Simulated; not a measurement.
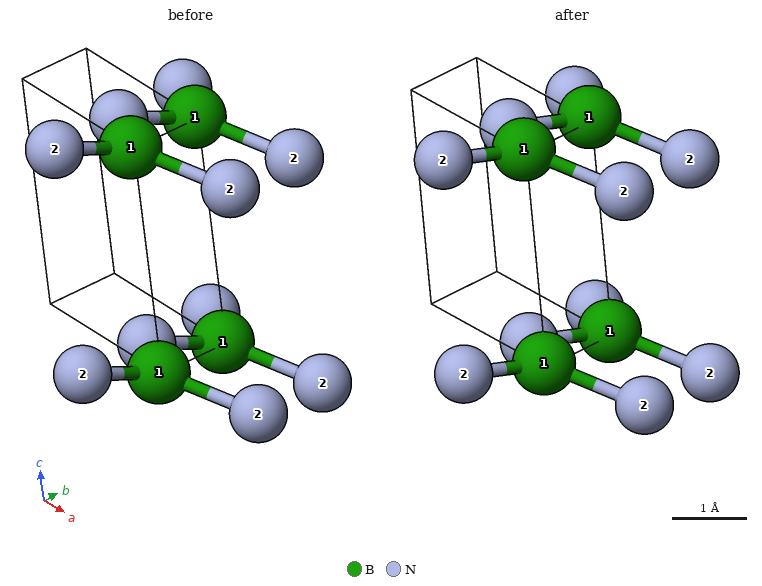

Left: a symmetric starting cell of BN. Right: the same structure after one change, at the same scale. Style: ball-and-stick. Shown: the cell of the calculation, from a free direction.

Method: DFT PBEsol, scalar-relativistic, plane waves, PAW. (plane-wave cutoff 420 eV; k-point mesh 14 × 14 × 14; occupations gaussian; smearing width 0.02 eV; no spin polarisation)

Q: What distinguishes the right structure from the left one?

A: The cell is strained by +5.3 % roughly along [2 2 1], −1.8 % along [1 −2 0], −5.9 % along [2 1 −3] (volume −2.6 %) and atoms are displaced by 0.10 Å relative to the cell: B1 0.10 Å along [2 −1 2], N2 0.10 Å along [−2 1 −2]. No relaxation follows. The starting cell wasn't computed here and needn't be at equilibrium, so the pressure needn't be due to the change alone.

Q: What does the change do?

A: The pressure is 7.8 GPa (not all of it need come from the change, since the unchanged cell can be under pressure at this level too). The principal stresses (compression positive) are 32.0 GPa roughly along [1 3 1], 1.3 GPa roughly along [−1 0 3], −9.8 GPa roughly along [3 0 1]. The largest forces, 6.7 eV/Å, act on B1 and N2; on N2 it points roughly along [−1 −3 1]. The forces mostly point back along the displacements (cosine −0.74). Among the bonded contacts that change: B–N 1.435 → 1.567 Å, B–N 1.400 → 1.326 Å, B–N 1.518 → 1.497 Å. The space group stays P1 (No. 1).

Timing: the PBEsol single point behind this (2 atoms in its input) took 19 s of wall time on one thread (processor not recorded). The program was a development build.
